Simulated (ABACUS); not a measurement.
**Electronic-structure run of CuI**

- system: CuI (F-43m, 2 atoms in the cell)
- method: Kohn-Sham DFT of a periodic cell, rSCAN, SG15 ONCV 1.2 PBE, no spin polarisation (ABACUS 3.10.1)

The structure derives from an entry of the Crystallography Open Database. It belongs to a series of runs on one base structure; here: bands on the converged density.

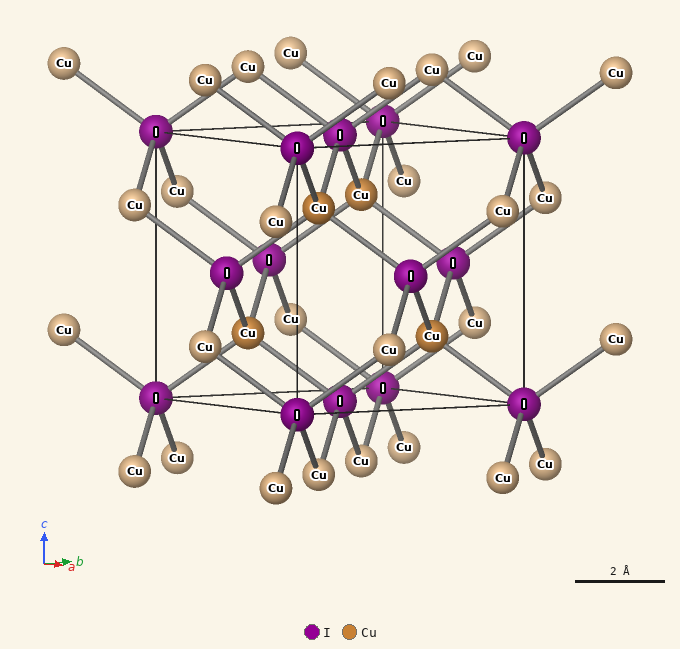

Figure 1. The structure as given in the input (ball-and-stick view of the cell 4 times as large as that of the calculation, set on its symmetry axes, seen at an oblique angle; neighbours outside the cell are drawn fainter). Near neighbours in the crystal (not all of them lie inside the picture): I has 4 Cu at 2.63 Å; Cu has 4 I at 2.63 Å.

Input file:
```
INPUT_PARAMETERS
suffix              CuI
calculation         nscf
basis_type          pw
pseudo_dir          ./
symmetry            -1
dft_functional      MGGA_X_RSCAN+MGGA_C_RSCAN
ecutwfc             106.0
pseudo_rcut         10
nspin               1
nbands              28
ks_solver           dav
smearing_method     fd
smearing_sigma      0.00367493
scf_thr             1e-08
scf_nmax            100
mixing_type         broyden
mixing_beta         0.7
mixing_tau          1
init_chg            file
pw_diag_thr         1e-07
out_band            1
kpar                4
```

File STRU:
```
ATOMIC_SPECIES
I 126.9045 I_ONCV_PBE-1.2.upf
Cu 63.5460 Cu_ONCV_PBE-1.2.upf

LATTICE_CONSTANT
1.8897261246

LATTICE_VECTORS
4.2871884100 0.0000000000 0.0000000000
2.1435942050 3.7128140739 0.0000000000
2.1435942050 1.2376046913 3.5004746786

ATOMIC_POSITIONS
Direct

I
0.0
1
0.0000000000 0.0000000000 0.0000000000 1 1 1

Cu
0.0
1
0.7500000000 0.7500000000 0.7500000000 1 1 1
```

File KPT:
```
K_POINTS
12
Line
0.00000000 0.00000000 0.00000000 10 // G
0.50000000 0.00000000 0.50000000 10 // X
0.50000000 0.25000000 0.75000000 10 // W
0.37500000 0.37500000 0.75000000 10 // K
0.00000000 0.00000000 0.00000000 10 // G
0.50000000 0.50000000 0.50000000 10 // L
0.62500000 0.25000000 0.62500000 10 // U
0.50000000 0.25000000 0.75000000 10 // W
0.50000000 0.50000000 0.50000000 10 // L
0.37500000 0.37500000 0.75000000 1 // K
0.62500000 0.25000000 0.62500000 10 // U
0.50000000 0.00000000 0.50000000 1 // X
```

Command:
```bash
OMP_NUM_THREADS=1 mpirun -np 4 abacus > log
```

The program's output:
```
ABACUS v3.10.1

               Atomic-orbital Based Ab-initio Computation at UStc

 ------------------------------------------------------------------------------------

 READING GENERAL INFORMATION
                           global_out_dir = OUT.CuI/
                           global_in_card = INPUT
                               pseudo_dir = ./
                              orbital_dir =
                                    DSIZE = 4
                                    GSIZE = 1

 READING UNITCELL INFORMATION
                                    ntype = 2
                  lattice constant (Bohr) = 1.88973
              lattice constant (Angstrom) = 1

 READING ATOM TYPE 1
                               atom label = I
                      L=0, number of zeta = 1
                      L=1, number of zeta = 1
                      L=2, number of zeta = 1
             number of atom for this type = 1

 READING ATOM TYPE 2
                               atom label = Cu
                      L=0, number of zeta = 1
                      L=1, number of zeta = 1
                      L=2, number of zeta = 1
             number of atom for this type = 1

                        TOTAL ATOM NUMBER = 2
DIRECT COORDINATES
    atom                   x                   y                   z     mag                  vx                  vy                  vz
taud_I1            0.0000000000        0.0000000000        0.0000000000  0.0000        0.0000000000        0.0000000000        0.0000000000
taud_Cu1            0.7500000000        0.7500000000        0.7500000000  0.0000        0.0000000000        0.0000000000        0.0000000000

                          Volume (Bohr^3) = 376.01
                             Volume (A^3) = 55.7189

 Lattice vectors: (Cartesian coordinate: in unit of a_0)
             +4.28719                  +0                  +0
             +2.14359            +3.71281                  +0
             +2.14359             +1.2376            +3.50047
 Reciprocal vectors: (Cartesian coordinate: in unit of 2 pi/a_0)
            +0.233253           -0.134669          -0.0952252
                   -0           +0.269337          -0.0952252
                   +0                  -0           +0.285676
 The esolver type has been set to : ksdft_pw

                PAO radial cut off (Bohr) = 10

 Read in pseudopotential file is I_ONCV_PBE-1.2.upf
                     pseudopotential type = NC
          exchange-correlation functional = PBE
                 nonlocal core correction = 0
                        valence electrons = 17
                                     lmax = 2
                           number of zeta = 0
                     number of projectors = 6
                           L of projector = 0
                           L of projector = 0
                           L of projector = 1
                           L of projector = 1
                           L of projector = 2
                           L of projector = 2
 XC functional updated to : MGGA_X_RSCAN+MGGA_C_RSCAN
          exchange-correlation functional = MGGA_X_RSCAN+MGGA_C_RSCAN
                PAO radial cut off (Bohr) = 10

 Read in pseudopotential file is Cu_ONCV_PBE-1.2.upf
                     pseudopotential type = NC
          exchange-correlation functional = PBE
                 nonlocal core correction = 0
                        valence electrons = 19
                                     lmax = 2
                           number of zeta = 0
                     number of projectors = 6
                           L of projector = 0
                           L of projector = 0
                           L of projector = 1
                           L of projector = 1
                           L of projector = 2
                           L of projector = 2
 XC functional updated to : MGGA_X_RSCAN+MGGA_C_RSCAN
          exchange-correlation functional = MGGA_X_RSCAN+MGGA_C_RSCAN
     initial pseudo atomic orbital number = 0

 SETUP THE ELECTRONS NUMBER
             electron number of element I = 17
       total electron number of element I = 17
            electron number of element Cu = 19
      total electron number of element Cu = 19
            AUTOSET number of electrons:  = 36
                           occupied bands = 18
                                   NBANDS = 28
                                   NLOCAL = 18

%%%%%%%%%%%%%%%%%%%%%%%%%%%%%%%%%%%%%%%%%%%%%%%%%%%%%%%%%%%%%%%%%%%%%%%%%%%%%%%%%%%%%%%%%%%%%%%%%%%%%%%%%%
 Warning: the number of valence electrons in pseudopotential > 7 for I: [Kr] 4d10 5s2 5p5
 Warning: the number of valence electrons in pseudopotential > 11 for Cu: [Ar] 3d10 4s1
 Pseudopotentials with additional electrons can yield (more) accurate outcomes, but may be less efficient.
 If you're confident that your chosen pseudopotential is appropriate, you can safely ignore this warning.
%%%%%%%%%%%%%%%%%%%%%%%%%%%%%%%%%%%%%%%%%%%%%%%%%%%%%%%%%%%%%%%%%%%%%%%%%%%%%%%%%%%%%%%%%%%%%%%%%%%%%%%%%%

 SETUP THE PLANE WAVE BASIS
 energy cutoff for charge/potential (unit:Ry) = 424
            fft grid for charge/potential = [ 54, 54, 54 ]
                        fft grid division = [ 1, 1, 1 ]
        big fft grid for charge/potential = [ 54, 54, 54 ]
                                     nbxx = 157464
                                     nrxx = 157464

 SETUP PLANE WAVES FOR CHARGE/POTENTIAL
                    number of plane waves = 55369
                         number of sticks = 1915

 PARALLEL PW FOR CHARGE/POTENTIAL
     PROC   COLUMNS(POT)             PW
        1           1915          55369
 --------------- sum -------------------
        1           1915          55369
                            number of |g| = 472
                                  max |g| = 38.3025
                                  min |g| = 0

----------- Double Check Mixing Parameters Begin ------------
mixing_type: broyden
mixing_beta: 0.7
mixing_gg0: 1
mixing_gg0_min: 0.1
mixing_ndim: 8
----------- Double Check Mixing Parameters End ------------

 SETUP K-POINTS
                                    nspin = 1
                                   nkstot = 102
K-POINTS DIRECT COORDINATES
 KPOINTS    DIRECT_X    DIRECT_Y    DIRECT_Z  WEIGHT
       1  0.00000000  0.00000000  0.00000000  1.0000
       2  0.05000000  0.00000000  0.05000000  1.0000
       3  0.10000000  0.00000000  0.10000000  1.0000
       4  0.15000000  0.00000000  0.15000000  1.0000
       5  0.20000000  0.00000000  0.20000000  1.0000
       6  0.25000000  0.00000000  0.25000000  1.0000
       7  0.30000000  0.00000000  0.30000000  1.0000
       8  0.35000000  0.00000000  0.35000000  1.0000
       9  0.40000000  0.00000000  0.40000000  1.0000
      10  0.45000000  0.00000000  0.45000000  1.0000
      11  0.50000000  0.00000000  0.50000000  1.0000
      12  0.50000000  0.02500000  0.52500000  1.0000
      13  0.50000000  0.05000000  0.55000000  1.0000
      14  0.50000000  0.07500000  0.57500000  1.0000
      15  0.50000000  0.10000000  0.60000000  1.0000
      16  0.50000000  0.12500000  0.62500000  1.0000
      17  0.50000000  0.15000000  0.65000000  1.0000
      18  0.50000000  0.17500000  0.67500000  1.0000
      19  0.50000000  0.20000000  0.70000000  1.0000
      20  0.50000000  0.22500000  0.72500000  1.0000
      21  0.50000000  0.25000000  0.75000000  1.0000
      22  0.48750000  0.26250000  0.75000000  1.0000
      23  0.47500000  0.27500000  0.75000000  1.0000
      24  0.46250000  0.28750000  0.75000000  1.0000
      25  0.45000000  0.30000000  0.75000000  1.0000
      26  0.43750000  0.31250000  0.75000000  1.0000
      27  0.42500000  0.32500000  0.75000000  1.0000
      28  0.41250000  0.33750000  0.75000000  1.0000
      29  0.40000000  0.35000000  0.75000000  1.0000
      30  0.38750000  0.36250000  0.75000000  1.0000
[... 72 further k points ...]

           k-point number in this process = 26
       minimum distributed K point number = 25

[... K-POINTS CARTESIAN COORDINATES: 26 rows ...]

[... K-POINTS DIRECT COORDINATES: 26 rows ...]

 SETUP PLANE WAVES FOR WAVE FUNCTIONS
     energy cutoff for wavefunc (unit:Ry) = 106
              fft grid for wave functions = [ 54, 54, 54 ]
                    number of plane waves = 8291
                         number of sticks = 547

 PARALLEL PW FOR WAVE FUNCTIONS
     PROC   COLUMNS(POT)             PW
        1            547           8291
 --------------- sum -------------------
        1            547           8291

 SETUP NONLOCAL PSEUDOPOTENTIALS IN PLANE WAVE BASIS
 I non-local projectors:
 projector 1 L=0
 projector 2 L=0
 projector 3 L=1
 projector 4 L=1
 projector 5 L=2
 projector 6 L=2
 Cu non-local projectors:
 projector 1 L=0
 projector 2 L=0
 projector 3 L=1
 projector 4 L=1
 projector 5 L=2
 projector 6 L=2
      TOTAL NUMBER OF NONLOCAL PROJECTORS = 36

 Init Non-Local PseudoPotential table :
 Init Non-Local-Pseudopotential done.

                                     npwx = 6971

 -------------------------------------------
 NONSELF-CONSISTENT
 -------------------------------------------
                                 init_chg = file
 try to read charge from file
 Read in the charge density: OUT.CuI//CuI-CHARGE-DENSITY.restart
 try to read kinetic energy density from file
 Read in the kinetic energy density: OUT.CuI//CuI-TAU-DENSITY.restart

 PW ALGORITHM --------------- ION=   1  ELEC=   1--------------------------------

 k(1/102) Iter steps (avg)=13 threshold=1e-07

 k(2/102) Iter steps (avg)=12 threshold=1e-07

 k(3/102) Iter steps (avg)=13 threshold=1e-07
 k(4/102) Iter steps (avg)=13 threshold=1e-07

 k(5/102) Iter steps (avg)=13 threshold=1e-07

 k(6/102) Iter steps (avg)=13 threshold=1e-07
 k(7/102) Iter steps (avg)=15 threshold=1e-07
 k(8/102) Iter steps (avg)=19 threshold=1e-07
 k(9/102) Iter steps (avg)=25 threshold=1e-07
 k(10/102) Iter steps (avg)=17 threshold=1e-07
 k(11/102) Iter steps (avg)=16 threshold=1e-07
 k(12/102) Iter steps (avg)=16 threshold=1e-07
 k(13/102) Iter steps (avg)=16 threshold=1e-07
 k(14/102) Iter steps (avg)=17 threshold=1e-07
 k(15/102) Iter steps (avg)=25 threshold=1e-07
 k(16/102) Iter steps (avg)=17 threshold=1e-07
 k(17/102) Iter steps (avg)=17 threshold=1e-07
 k(18/102) Iter steps (avg)=19 threshold=1e-07
 k(19/102) Iter steps (avg)=18 threshold=1e-07
 k(20/102) Iter steps (avg)=18 threshold=1e-07
 k(21/102) Iter steps (avg)=20 threshold=1e-07
 k(22/102) Iter steps (avg)=19 threshold=1e-07
 k(23/102) Iter steps (avg)=17 threshold=1e-07
 k(24/102) Iter steps (avg)=16 threshold=1e-07
 k(25/102) Iter steps (avg)=16 threshold=1e-07
 k(26/102) Iter steps (avg)=15 threshold=1e-07
[... levels at 26 k points of this process ...]

 Density error is 0.00000000000
                          Error Threshold = 1.00000000000e-07
----------------------------------------------------------
     Energy           Rydberg                 eV
----------------------------------------------------------
 E_KohnSham     -563.4767511366      -7666.4945059861
 E_KS(sigma->0) -563.4767511360      -7666.4945059777
 E_Harris       -563.4767511366      -7666.4945059861
 E_band         -63.3980211493       -862.5743295555
 E_one_elec     -419.0369747039      -5701.2905286554
 E_Hartree      215.2595420518       2928.7563207753
 E_xc           -54.3762879739       -739.8273525342
 E_Ewald        -305.3230305093      -4154.1329455549
 E_entropy(-TS) -0.0000000012        -0.0000000168
 E_descf        0.0000000000         0.0000000000
 E_exx          0.0000000000         0.0000000000
 E_Fermi        0.6997686059         9.5208403211
----------------------------------------------------------

 charge density convergence is achieved
 final etot is -7666.4945060 eV
 EFERMI = 9.5208403211 eV

 STATE ENERGY(eV) AND OCCUPATIONS    NSPIN == 1
 1/26 kpoint (Cartesian) = 0.0000 0.0000 0.0000 (6879 pws)
       1       -106.067      0.0196078
       2       -62.4765      0.0196078
       3       -62.4765      0.0196078
       4       -62.4765      0.0196078
       5       -36.3460      0.0196078
       6       -36.3460      0.0196078
       7       -36.3460      0.0196078
       8       -36.3320      0.0196078
       9       -36.3320      0.0196078
      10       -5.90602      0.0196078
      11        4.96279      0.0196078
      12        4.96279      0.0196078
      13        4.96279      0.0196078
      14        6.89351      0.0196078
      15        6.89351      0.0196078
      16        8.67747      0.0196078
      17        8.67747      0.0196078
      18        8.67747      0.0196078
      19        10.2835    4.65494e-09
      20        14.3918    9.62431e-45
      21        14.3918    9.62431e-45
      22        14.3918    9.62431e-45
      23        17.7000    1.77540e-73
      24        19.3128    1.73842e-87
      25        19.3128    1.73842e-87
      26        20.4246        0.00000
      27        20.4246        0.00000
      28        20.4246        0.00000

 2/26 kpoint (Cartesian) = 0.011663 -0.0067334 0.0095225 (6887 pws)
       1       -106.067      0.0196078
       2       -62.4765      0.0196078
       3       -62.4765      0.0196078
       4       -62.4765      0.0196078
       5       -36.3460      0.0196078
       6       -36.3460      0.0196078
       7       -36.3460      0.0196078
       8       -36.3321      0.0196078
       9       -36.3320      0.0196078
      10       -5.89050      0.0196078
      11        4.90782      0.0196078
      12        4.95992      0.0196078
      13        4.95992      0.0196078
      14        6.88857      0.0196078
      15        6.89558      0.0196078
      16        8.55875      0.0196078
      17        8.62794      0.0196078
      18        8.62794      0.0196078
      19        10.4871    7.94341e-11
      20        14.2398    2.01347e-43
      21        14.4846    1.50460e-45
      22        14.4846    1.50460e-45
      23        17.9175    2.28884e-75
      24        18.7362    1.77197e-82
      25        19.3412    9.86275e-88
      26        20.5056        0.00000
      27        20.5056        0.00000
      28        20.8402        0.00000

 3/26 kpoint (Cartesian) = 0.023325 -0.013467 0.019045 (6927 pws)
       1       -106.067      0.0196078
       2       -62.4765      0.0196078
       3       -62.4765      0.0196078
       4       -62.4765      0.0196078
       5       -36.3461      0.0196078
       6       -36.3459      0.0196078
       7       -36.3459      0.0196078
       8       -36.3321      0.0196078
       9       -36.3320      0.0196078
      10       -5.84501      0.0196078
      11        4.75176      0.0196078
      12        4.95162      0.0196078
      13        4.95162      0.0196078
      14        6.87449      0.0196078
      15        6.90160      0.0196078
      16        8.31822      0.0196078
      17        8.49108      0.0196078
      18        8.49108      0.0196078
      19        10.9634    5.79270e-15
      20        13.8786    2.76402e-40
      21        14.7511    7.29351e-48
      22        14.7511    7.29351e-48
      23        17.7631    5.01990e-74
      24        18.5906    3.26421e-81
      25        19.4261    1.80654e-88
      26        20.7483        0.00000
      27        20.7483        0.00000
      28        21.3103        0.00000

 4/26 kpoint (Cartesian) = 0.034988 -0.020200 0.028568 (6927 pws)
       1       -106.067      0.0196078
       2       -62.4765      0.0196078
       3       -62.4765      0.0196078
       4       -62.4765      0.0196078
       5       -36.3461      0.0196078
       6       -36.3458      0.0196078
       7       -36.3458      0.0196078
       8       -36.3321      0.0196078
       9       -36.3320      0.0196078
      10       -5.77275      0.0196078
      11        4.51861      0.0196078
      12        4.93879      0.0196078
      13        4.93879      0.0196078
      14        6.85345      0.0196078
      15        6.91097      0.0196078
      16        8.07514      0.0196078
      17        8.29512      0.0196078
      18        8.29512      0.0196078
      19        11.5352    6.25509e-20
      20        13.4495    1.47416e-36
      21        15.1626    1.94390e-51
      22        15.1626    1.94390e-51
      23        16.9854    2.85981e-67
      24        19.3964    3.26934e-88
      25        19.5669        0.00000
      26        21.1505        0.00000
      27        21.1505        0.00000
      28        21.7025        0.00000

 5/26 kpoint (Cartesian) = 0.046651 -0.026934 0.038090 (6931 pws)
       1       -106.067      0.0196078
       2       -62.4765      0.0196078
       3       -62.4765      0.0196078
       4       -62.4765      0.0196078
       5       -36.3462      0.0196078
       6       -36.3457      0.0196078
       7       -36.3457      0.0196078
       8       -36.3321      0.0196078
       9       -36.3319      0.0196078
      10       -5.67912      0.0196078
      11        4.24054      0.0196078
      12        4.92279      0.0196078
      13        4.92279      0.0196078
      14        6.82908      0.0196078
      15        6.92278      0.0196078
      16        7.85927      0.0196078
      17        8.07183      0.0196078
      18        8.07183      0.0196078
      19        12.0694    1.43103e-24
      20        13.0317    6.27215e-33
      21        15.6870    5.42314e-56
      22        15.6870    5.42314e-56
      23        16.4322    1.82270e-62
      24        19.7622        0.00000
      25        20.3500        0.00000
      26        21.7087        0.00000
      27        21.7087        0.00000
      28        22.1307        0.00000

 6/26 kpoint (Cartesian) = 0.058313 -0.033667 0.047613 (6971 pws)
       1       -106.067      0.0196078
       2       -62.4765      0.0196078
       3       -62.4765      0.0196078
       4       -62.4765      0.0196078
       5       -36.3463      0.0196078
       6       -36.3456      0.0196078
       7       -36.3456      0.0196078
       8       -36.3321      0.0196078
       9       -36.3318      0.0196078
      10       -5.57173      0.0196078
      11        3.94979      0.0196078
      12        4.90526      0.0196078
      13        4.90526      0.0196078
      14        6.80624      0.0196078
      15        6.93588      0.0196078
      16        7.66705      0.0196078
      17        7.84816      0.0196078
      18        7.84816      0.0196078
      19        12.4282    1.09408e-27
      20        12.6613    1.03550e-29
      21        16.2440    7.86382e-61
      22        16.2966    2.74848e-61
      23        16.2966    2.74848e-61
      24        20.0088        0.00000
      25        21.3647        0.00000
      26        22.4163        0.00000
      27        22.4163        0.00000
      28        22.6626        0.00000

[... levels at 20 further k points ...]

 --------------------------------------------
 !FINAL_ETOT_IS -7666.494505986092 eV
 --------------------------------------------

 Output bands in file: OUT.CuI/BANDS_1.dat
```

Key numbers:

| quantity | value |
| --- | --- |
| outcome | converged |
| space group (tolerance 0.01 Å) | F-43m (216) |
| electrons treated | 36 |
| Fermi energy of the self-consistent step | 9.509 eV |
| gap on the band path | 1.61 eV |
| hardware | 4 threads of Intel Xeon (Sapphire Rapids), 16 GiB of memory available, shared host |
| wall time | 2.5 min (CPU time 10 min) |
| peak memory | 0.84 GiB |
